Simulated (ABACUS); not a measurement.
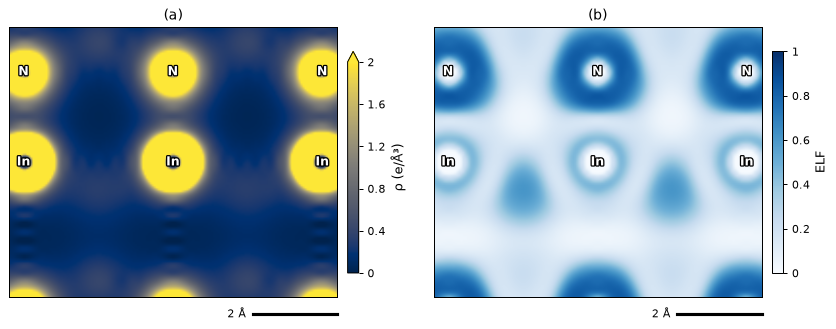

InN. (a) valence pseudo-density; (b) electron localisation function on the (010) plane of the conventional cell.

Space group P6₃mc; computed pressure about 6 GPa in this cell.

The calculation used ABACUS Kohn-Sham DFT of a periodic cell, PBE, PseudoDojo NC SR 0.4.1 PBE standard (ABACUS 3.10.1).

In a pseudopotential calculation such maps are meaningful between the atoms, not at the nuclei.

The calculation's input:

```
INPUT_PARAMETERS
suffix              InN
calculation         scf
basis_type          pw
pseudo_dir          ./
symmetry            1
dft_functional      pbe
ecutwfc             84
pseudo_rcut         10
nspin               1
nbands              22
ks_solver           dav
smearing_method     fd
smearing_sigma      0.00367493
scf_thr             1e-08
scf_nmax            100
mixing_type         broyden
mixing_beta         0.7
cal_force           1
cal_stress          1
out_chg             1
out_pot             2
out_elf             1
```

Launched as:

```sh
OMP_NUM_THREADS=1 mpirun -np 4 abacus > log
```

Below, planes, directions and counts refer to the conventional cell (a = 3.53 Å, b = 3.53 Å, c = 5.69 Å, α = 90.00°, β = 90.00°, γ = 120.00°).

### Interpret the plot.

- The section cuts through In and N sites.
- In–N (2.13 Å): ρ at the midpoint is about 0.51 e/Å³; the ELF peaks at about 0.85 in the valence shell of N, 0.6 Å from its nucleus, and is about 0.20 at the midpoint: no localised pair shows between them.
- The density dies away to nearly zero in the voids.

The PBE single point behind this (4 atoms in its input) took 34 s on 4 MPI ranks of Intel Xeon Platinum 8488C (Sapphire Rapids). The host was shared with other jobs.
